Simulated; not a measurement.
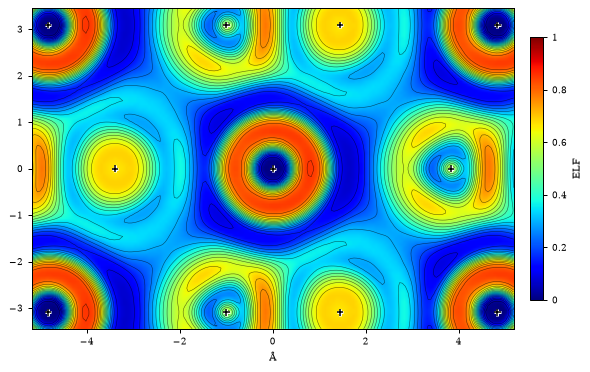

The ELF on a plane through atoms (crosses mark nuclei in the plane).

These are results of an electronic-structure code, DFT PBE, scalar-relativistic, plane waves, PAW, not measurements.

Candidates:
A. LaSi3Pt, a = 4.38 Å, b = 4.38 Å, c = 9.67 Å, α = 90.00°, β = 90.00°, γ = 90.00°. Space group I4mm; a generated structure, not necessarily the stable one; computed without spin polarisation.
B. SiC, a = 3.09 Å, b = 3.09 Å, c = 15.19 Å, α = 90.00°, β = 90.00°, γ = 120.00°. Space group P6₃mc.
C. SiO2, a = 4.24 Å, b = 4.24 Å, c = 2.69 Å, α = 90.00°, β = 90.00°, γ = 90.00°. Space group P4₂/mnm.

Which candidate gave the map?

Answer. Candidate A: LaSi3Pt on the (110) plane of the conventional cell, which holds La, Si and Pt. Si–Pt (2.44 Å): the ELF peaks at about 0.80 in the valence shell of Si, 0.8 Å from its nucleus, and is about 0.45 at the midpoint. La–Si (3.25 Å): the ELF peaks at about 0.60 in the valence shell of Si, 1.0 Å from its nucleus, and drops to about 0.10 between the two atoms.

Time and hardware: 3 timed runs behind this (inputs of 5 to 12 atoms) needed 17 s to 2.4 min of wall time each, on 1 to 4 threads of various Arm Neoverse and Intel Xeon processors. The hosts were shared, so the times are rough. The program was a development build.
